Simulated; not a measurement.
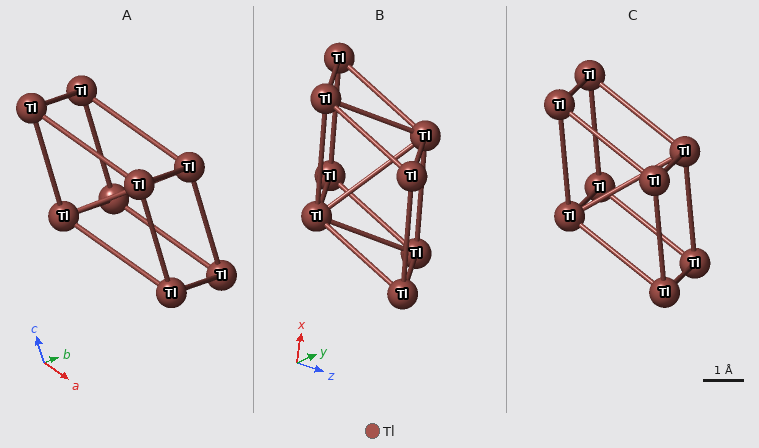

Energy scan for solid Tl (Im-3m), in which the ratio of the cell's length along z to its lengths across, counted as 1 for the reference, is changed at fixed volume (a tetragonal or Bain path), with the atoms kept at their fractional coordinates. x, y and z are the Cartesian axes of the input. The picture is a ball-and-stick view of the cell of the calculation, seen slightly off an axis.

Level of theory: DFT PBE+D3(BJ), scalar-relativistic, plane waves, PAW. Settings: plane-wave cutoff 420 eV; k-point mesh 20 × 20 × 20; occupations gaussian; smearing width 0.15 eV; no spin polarisation. Energies (free energies at the smearing named) are counted from the cell as listed in its source, which wasn't relaxed.

### Rank the frames from lowest to highest energy.

Lowest first: C (the relative ratio 1.00, 0.0 meV/atom), A (the relative ratio 1.414, 9.5 meV/atom), B (the relative ratio 0.707, 89.8 meV/atom). Over the whole scan: of the computed points the lowest is at the relative ratio 1.00, 0.0 meV/atom. The distortion takes the space group from Im-3m to I4/mmm. At the relative ratio 1.414 the cell of the drawing goes a 3.362 → 3.458 Å, b 3.362 → 3.458 Å, c 3.362 → 3.458 Å, α 109.5° → 120.0°, β 109.5° → 120.0°, γ 109.5° → 90.0°.

Time and hardware: 7 of the runs behind this (PBE+D3(BJ) single point) took 2.8 to 7.2 s of wall time each (median 6.8 s), on one thread (processor not recorded). The program was a development build.
